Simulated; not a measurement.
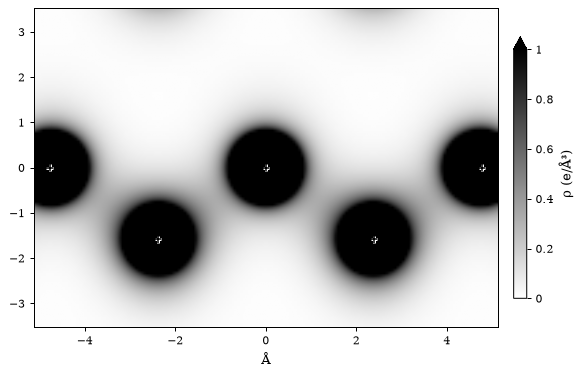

The valence pseudo-density on a plane through atoms (crosses mark nuclei in the plane).

The calculation used DFT, PBE, plane waves, PAW.

Candidates:
A. CaF₂, a = 5.66 Å, b = 5.66 Å, c = 5.66 Å, α = 90.00°, β = 90.00°, γ = 90.00°. Space group Fm-3m; started from the measured structure prototype, which need not be the ambient phase; changed on purpose from its base cell (hydrostatic strain +4.2%); computed pressure about −5 GPa in this cell.
B. InSb, a = 4.78 Å, b = 4.78 Å, c = 6.34 Å, α = 90.00°, β = 90.00°, γ = 90.00°. Space group I-4m2; started from the zincblende prototype, which need not be the ambient phase; changed on purpose from its base cell (epitaxial xy strain +3.0%).
C. AlN, a = 3.11 Å, b = 3.11 Å, c = 4.98 Å, α = 90.00°, β = 90.00°, γ = 120.00°. Space group P6₃mc; started from the wurtzite prototype, which need not be the ambient phase; computed pressure about 5 GPa in this cell.

### Which system is this?

Candidate B: InSb on the (010) plane of the conventional cell, which holds In and Sb. In–Sb (2.87 Å): ρ is about 0.33 e/Å³ halfway.

Run times: 3 timed runs behind this (PBE single point; inputs of 2 to 4 atoms) took 0.99 to 5 s of wall time each, on 2 to 4 threads of Arm Neoverse N1. Launch command of the longest: `dft run input.yaml --threads 2 --pin off --max-ram 2211MiB --backend cpu --events-out ev --progress --plain --runs-dir out`. The hosts were shared, and the program was a development build.
